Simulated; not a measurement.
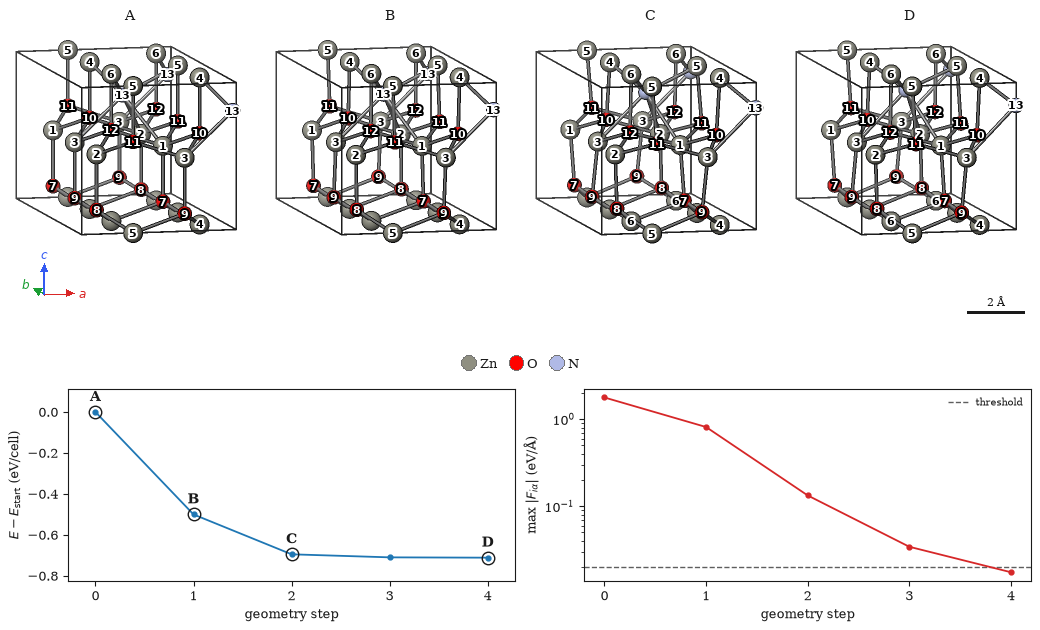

Frames of a relaxation of a defect cell of composition Zn6NO6, marked on the history of the run. The picture is a ball-and-stick view of the larger cell on standard axes (2 times the calculation's cell), seen slightly off an axis.

Case: N interstitial, charge +0, atoms relaxed.

The calculation used DFT PBE, scalar-relativistic, plane waves, PAW. (plane-wave cutoff 420 eV; k-point mesh 3 × 3 × 3; occupations gaussian; smearing width 0.02 eV; collinear spin; atoms relaxed in a fixed cell; force threshold 0.02 eV/Å; at most 60 steps)

What happens along the run?

After 4 geometry steps the energy has fallen by 0.711 eV per cell of the calculation. Largest force component: 1.8 eV/Å at the start, 0.017 eV/Å at the end. The atom that moves furthest is N13 (0.21 Å along [2 0 3]). Largest moves by element: N 0.21 Å, O 0.15 Å, Zn 0.09 Å. The cell doesn't change. Some distances before and after: Zn5–N13 2.256 → 2.041 Å, Zn3–N13 2.415 → 2.569 Å, Zn4–O10 2.007 → 2.079 Å, Zn4–O8 1.999 → 2.057 Å. Among the angles between lasting bonds that change: O10–Zn2–O11 110.3° → 121.6°, O12–Zn6–N13 61.3° → 70.5°, O10–Zn4–N13 61.6° → 70.5°. From step 0 to 1: O atoms move most (0.09 Å), energy −0.500 eV per cell of the calculation. From step 1 to 2: N13 moves most (0.10 Å), energy −0.195 eV per cell of the calculation. From step 2 to 4: N13 moves most (0.08 Å), energy −16.4 meV per cell of the calculation.

Limits of the set-up: the periodic images lie only 5.3 Å apart, so the values are limited by the cell's size.

Run time: a run of the PBE relaxation behind this (13 atoms in its input) needed 54 s on 4 threads of Arm Neoverse V2, with a peak memory of 0.64 GiB. The command was `dft run input.yaml --threads 4 --pin off --max-ram 8192MiB --backend cpu --events-out ev --progress --plain --runs-dir out`. The host was shared with other jobs. The program was a development build.
